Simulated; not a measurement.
# CuO (P-1): notebook, part 2 of 2

The steps go on from the part before.

## Step 5: Single point, RPBE, 10.30 Å³/atom (volume scaled by 0.96)

input.yaml

```yaml
crystal:
  lattice:
    - [2.8405840181, 0.0, 0.0]
    - [0.038544683, 2.8403655272, 0.0]
    - [0.0172589332, 0.017011833, 5.1063800938]
  atoms:
    - { symbol: Cu, position: [0.0, 0.5, 0.0] }
    - { symbol: Cu, position: [0.5, 0.0, 0.5] }
    - { symbol: O, position: [0.99842397, 0.00167178, 0.7498871] }
    - { symbol: O, position: [0.00157603, 0.99832822, 0.2501129] }
hamiltonian:
  xc: rpbe
  pseudopotentials: { kind: paw }
kpoints:
  mp_grid: { grid: [9, 9, 5] }
scf:
  occupations: { method: fermi_dirac, width: 0.05 }
output:
  forces: true
  stress: true
  eigenvalues: true
```

On the command line:

```bash
$ dft run input.yaml --threads 2 --pin off --max-ram 5632MiB --backend cpu --events-out ev --progress --plain --runs-dir out
```

Wall time 4.7 s (2 threads of Arm Neoverse V2, shared host); peak memory 0.44 GiB.

Results (log left out):

| Property | Result |
| --- | --- |
| Free energy | -14396.1855 eV |
| Pressure | 19.4 GPa |
| Largest force | 0.011 eV/Å |
| Band gap on the k mesh | none (metal or under the smearing width) |

Caveat: the pressure holds a Pulay correction of +0.6 GPa for the finite cutoff; the run has no spin polarisation, though such a crystal can be magnetic; semilocal functionals often make such compounds metallic where correlation or magnetic order opens a gap, which also shifts bond lengths.

## Step 6: Single point, RPBE, 10.51 Å³/atom (volume scaled by 0.98)

input.yaml, as its differences from that of step 5:

```diff
@@ -2,5 +2,5 @@
   lattice:
-    - [2.8405840181, 0.0, 0.0]
-    - [0.038544683, 2.8403655272, 0.0]
-    - [0.0172589332, 0.017011833, 5.1063800938]
+    - [2.8601748718, 0.0, 0.0]
+    - [0.0388105168, 2.859954874, 0.0]
+    - [0.0173779641, 0.0171291597, 5.1415976211]
   atoms:
```

Potentials or basis: built-in PAW.

On the command line:

```bash
$ dft run input.yaml --threads 2 --pin off --max-ram 5632MiB --backend cpu --events-out ev --progress --plain --runs-dir out
```

Wall time 4.7 s (2 threads of Arm Neoverse V2, shared host); peak memory 0.45 GiB.

The run converged. Its results:

```yaml
Free_energy: -14396.2775 eV
Pressure: 15.1 GPa
Largest_force: 0.011 eV/Å
Band_gap_on_the_k_mesh: none (metal or under the smearing width)
```

Caveat: the pressure holds a Pulay correction of +0.6 GPa for the finite cutoff; the run has no spin polarisation, though such a crystal can be magnetic; semilocal functionals often make such compounds metallic where correlation or magnetic order opens a gap, which also shifts bond lengths.

## Step 7: Single point, RPBE, 10.73 Å³/atom

input.yaml, as its differences from that of step 6:

```diff
@@ -2,5 +2,5 @@
   lattice:
-    - [2.8601748718, 0.0, 0.0]
-    - [0.0388105168, 2.859954874, 0.0]
-    - [0.0173779641, 0.0171291597, 5.1415976211]
+    - [2.8795009639, 0.0, 0.0]
+    - [0.039072758, 2.8792794796, 0.0]
+    - [0.0174953863, 0.0172449008, 5.1763391994]
   atoms:
```

On the command line:

```bash
$ dft run input.yaml --threads 2 --pin off --max-ram 5632MiB --backend cpu --events-out ev --progress --plain --runs-dir out
```

It took 5 s on 2 threads of Arm Neoverse V2, shared host; peak memory 0.44 GiB.

The run converged. Its results:

- Free energy: -14396.3476 eV
- Pressure: 11.1 GPa
- Largest force: 0.011 eV/Å
- Band gap on the k mesh: none (metal or under the smearing width)

Caveat: the pressure holds a Pulay correction of +0.6 GPa for the finite cutoff; the run has no spin polarisation, though such a crystal can be magnetic; semilocal functionals often make such compounds metallic where correlation or magnetic order opens a gap, which also shifts bond lengths.

## Step 8: Single point, RPBE, 10.94 Å³/atom (volume scaled by 1.02)

input.yaml, as its differences from that of step 7:

```diff
@@ -2,5 +2,5 @@
   lattice:
-    - [2.8795009639, 0.0, 0.0]
-    - [0.039072758, 2.8792794796, 0.0]
-    - [0.0174953863, 0.0172449008, 5.1763391994]
+    - [2.8985710625, 0.0, 0.0]
+    - [0.0393315255, 2.8983481113, 0.0]
+    - [0.0176112532, 0.0173591088, 5.2106205905]
   atoms:
```

On the command line:

```bash
$ dft run input.yaml --threads 2 --pin off --max-ram 5632MiB --backend cpu --events-out ev --progress --plain --runs-dir out
```

Wall time 5.1 s (2 threads of Arm Neoverse V2, shared host); peak memory 0.45 GiB.

The run converged. Its results:

```
Free energy            : -14396.3976 eV
Pressure               : 7.6 GPa
Largest force          : 0.011 eV/Å
Band gap on the k mesh : none (metal or under the smearing width)
```

Caveat: the pressure holds a Pulay correction of +0.6 GPa for the finite cutoff; the run has no spin polarisation, though such a crystal can be magnetic; semilocal functionals often make such compounds metallic where correlation or magnetic order opens a gap, which also shifts bond lengths.

## Step 9: Single point, RPBE, 11.16 Å³/atom (volume scaled by 1.04)

input.yaml, as its differences from that of step 8:

```diff
@@ -2,5 +2,5 @@
   lattice:
-    - [2.8985710625, 0.0, 0.0]
-    - [0.0393315255, 2.8983481113, 0.0]
-    - [0.0176112532, 0.0173591088, 5.2106205905]
+    - [2.9173934799, 0.0, 0.0]
+    - [0.0395869322, 2.917169081, 0.0]
+    - [0.0177256152, 0.0174718334, 5.2444567372]
   atoms:
```

Potentials or basis: built-in PAW.

On the command line:

```bash
$ dft run input.yaml --threads 2 --pin off --max-ram 5632MiB --backend cpu --events-out ev --progress --plain --runs-dir out
```

Run time: 5 s. Hardware: 2 threads of Arm Neoverse V2, shared host; peak memory 0.46 GiB.

Results (log left out):

```
Free energy            : -14396.4296 eV
Pressure               : 4.4 GPa
Largest force          : 0.011 eV/Å
Band gap on the k mesh : none (metal or under the smearing width)
```

Caveat: the pressure holds a Pulay correction of +0.6 GPa for the finite cutoff; the run has no spin polarisation, though such a crystal can be magnetic; semilocal functionals often make such compounds metallic where correlation or magnetic order opens a gap, which also shifts bond lengths.

## Step 10: Single point, RPBE, 11.37 Å³/atom (volume scaled by 1.06)

input.yaml, as its differences from that of step 9:

```diff
@@ -2,5 +2,5 @@
   lattice:
-    - [2.9173934799, 0.0, 0.0]
-    - [0.0395869322, 2.917169081, 0.0]
-    - [0.0177256152, 0.0174718334, 5.2444567372]
+    - [2.935976105, 0.0, 0.0]
+    - [0.0398390851, 2.9357502767, 0.0]
+    - [0.0178385202, 0.017583122, 5.2778618209]
   atoms:
```

On the command line:

```bash
$ dft run input.yaml --threads 2 --pin off --max-ram 5632MiB --backend cpu --events-out ev --progress --plain --runs-dir out
```

Run time: 5.1 s. Hardware: 2 threads of Arm Neoverse V2, shared host; peak memory 0.46 GiB.

Results (log left out):

```yaml
Free_energy: -14396.4456 eV
Pressure: 1.6 GPa
Largest_force: 0.012 eV/Å
Band_gap_on_the_k_mesh: none (metal or under the smearing width)
```

Caveat: the pressure holds a Pulay correction of +0.6 GPa for the finite cutoff; the run has no spin polarisation, though such a crystal can be magnetic; semilocal functionals often make such compounds metallic where correlation or magnetic order opens a gap, which also shifts bond lengths.

## Step 11: Equation of state, RPBE

No new run: the results of the series are fitted here.

What came out:

- Equilibrium volume: 11.50 Å³/atom (rough: see the caveat)
- Bulk modulus at fixed shape and positions: 136 GPa (rough)

Energy against volume, from the lowest point:
```
volume (Å³/atom)  energy (meV/atom)
          10.085              94.25
          10.300              65.04
          10.515              42.02
          10.729              24.51
          10.944              12.01
          11.158               4.00
          11.373               0.00
```

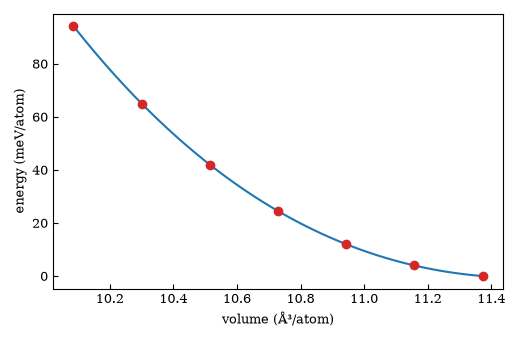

The points and the Birch-Murnaghan fit.

Caveat: the potentials were made for another functional, which shifts forces and pressure; the fit and the pressures disagree, or the minimum lies at the end of the range; the cell was scaled at fixed shape and fractional positions, which overstates the stiffness of a crystal with free parameters, most of all of layers and chains; the run has no spin polarisation, though such a crystal can be magnetic.

## Step 12: Band structure, PBE

input.yaml

```yaml
crystal:
  lattice:
    - [2.8795009639, 0.0, 0.0]
    - [0.039072758, 2.8792794796, 0.0]
    - [0.0174953863, 0.0172449008, 5.1763391994]
  atoms:
    - { symbol: Cu, position: [0.0, 0.5, 0.0] }
    - { symbol: Cu, position: [0.5, 0.0, 0.5] }
    - { symbol: O, position: [0.99842397, 0.00167178, 0.7498871] }
    - { symbol: O, position: [0.00157603, 0.99832822, 0.2501129] }
hamiltonian:
  xc: pbe
  pseudopotentials: { kind: paw, source: jth }
kpoints:
  mp_grid: { grid: [9, 9, 5] }
  band_path:
    path:
      - [[0.0, 0.0, 0.0], [0.5, 0.5, 0.0], [0.5009280546, 0.5009280546, 0.4940215567], [0.5, 0.5, 0.5], [0.5075950467, 0.4924049533, 0.5]]
      - [[0.4924049533, -0.4924049533, 0.5], [0.0, 0.0, 0.5], [0.4990719454, 0.4990719454, 0.5059784433]]
      - [[0.5, 0.5, 0.0], [0.5066808622, 0.4933191378, 0.0]]
      - [[0.4933191378, -0.4933191378, 0.0], [0.0, 0.0, 0.0], [0.5, 0.0, 0.0]]
      - [[0.5, 0.0, 0.5], [0.0, 0.0, 0.0]]
    npoints: 14
scf:
  occupations: { method: fermi_dirac, width: 0.05 }
  n_extra_bands: 10
output:
  forces: true
  stress: true
  eigenvalues: true
  fatbands: false
```

Potentials or basis: JTH PAW.

On the command line:

```bash
$ dft run input.yaml --threads 2 --pin off --max-ram 5632MiB --backend cpu --events-out ev --progress --plain --runs-dir out
```

It took 40 s on 2 threads of Arm Neoverse V2, shared host; peak memory 1.3 GiB.

The run converged. Its results:

- Free energy: -14381.0762 eV
- Pressure: 6.1 GPa
- Largest force: 0.012 eV/Å
- Band gap on the k mesh: none (metal or under the smearing width)

Forces in eV/Å, atoms in the order of the input:
```
Cu   0.000  0.000  0.000
Cu   0.000  0.000  0.000
O    0.003 -0.005  0.010
O   -0.003  0.005 -0.010
```

Stress tensor (GPa, compression positive):
```
 6.72 -0.04  0.00
-0.04  6.67  0.02
 0.00  0.02  4.98
```

Levels at the corners of the path, in eV from the Fermi level:
| point | band 22 | band 23 | band 24 | band 25 | band 26 | band 27 | band 28 | band 29 |
| --- | --- | --- | --- | --- | --- | --- | --- | --- |
| Γ | -2.42 | -2.33 | -2.05 | 0.67 | 0.70 | 1.48 | 6.17 | 7.33 |
| Y | -2.36 | -1.59 | -1.18 | -1.17 | 1.20 | 2.09 | 7.07 | 9.86 |
| F | -2.02 | -1.40 | -1.40 | -0.47 | -0.42 | 3.91 | 3.99 | 10.77 |
| L | -2.02 | -1.40 | -1.40 | -0.45 | -0.45 | 3.95 | 3.95 | 10.77 |
| I | -2.02 | -1.40 | -1.40 | -0.45 | -0.45 | 3.95 | 3.95 | 10.77 |
| I1 | -2.02 | -1.40 | -1.40 | -0.45 | -0.45 | 3.95 | 3.95 | 10.77 |
| Z | -2.37 | -1.56 | -1.56 | 0.10 | 0.11 | 3.57 | 3.57 | 11.56 |
| F1 | -2.02 | -1.40 | -1.40 | -0.47 | -0.42 | 3.91 | 3.99 | 10.77 |
| Y | -2.36 | -1.59 | -1.18 | -1.17 | 1.20 | 2.09 | 7.07 | 9.86 |
| X1 | -2.36 | -1.59 | -1.18 | -1.18 | 1.20 | 2.10 | 7.06 | 9.86 |
| X | -2.36 | -1.59 | -1.18 | -1.18 | 1.20 | 2.10 | 7.06 | 9.86 |
| Γ | -2.42 | -2.33 | -2.05 | 0.67 | 0.70 | 1.48 | 6.17 | 7.33 |
| N | -1.96 | -1.59 | -1.53 | 0.24 | 0.46 | 3.46 | 6.02 | 6.60 |
| M | -2.41 | -2.05 | -1.83 | -0.10 | 0.69 | 4.20 | 5.96 | 8.37 |
| Γ | -2.42 | -2.33 | -2.05 | 0.67 | 0.70 | 1.48 | 6.17 | 7.33 |

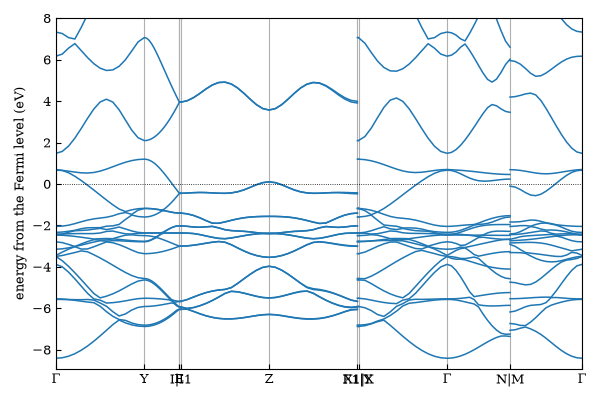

Bands along the path. Deeper bands lie below the picture.

Caveat: the run has no spin polarisation, though such a crystal can be magnetic; semilocal functionals often make such compounds metallic where correlation or magnetic order opens a gap, which also shifts bond lengths. With open d or f shells a metallic result of PBE can be an artefact of self-interaction; +U or a hybrid may open a gap.

## Step 13: The runs side by side

```csv
task,level,potentials or basis,k mesh,cutoff (eV),points for each segment of the path,gap on the mesh (eV),pressure (GPa),largest force (eV/Å)
density of states,PBE,built-in PAW,9 × 9 × 5,420,-,none,5.8,0.01
phonons,PBEsol,built-in PAW,8 × 8 × 5,420,-,none,-,-
equation of state,RPBE,built-in PAW,9 × 9 × 5,420,-,-,-,-
band structure,PBE,JTH PAW,9 × 9 × 5,1380,14,none,6.1,0.01
```

Alike in all rows: no spin polarisation; cell as given; smearing fermi-dirac 0.05 eV.

Caveats: the run has no spin polarisation, though such a crystal can be magnetic; semilocal functionals often make such compounds metallic where correlation or magnetic order opens a gap, which also shifts bond lengths (some runs); the potentials were made for another functional, which shifts forces and pressure (some runs); the fit and the pressures disagree, or the minimum lies at the end of the range (some runs); the cell was scaled at fixed shape and fractional positions, which overstates the stiffness of a crystal with free parameters, most of all of layers and chains (some runs).

Absolute energies hang on the potentials; compare differences alone.
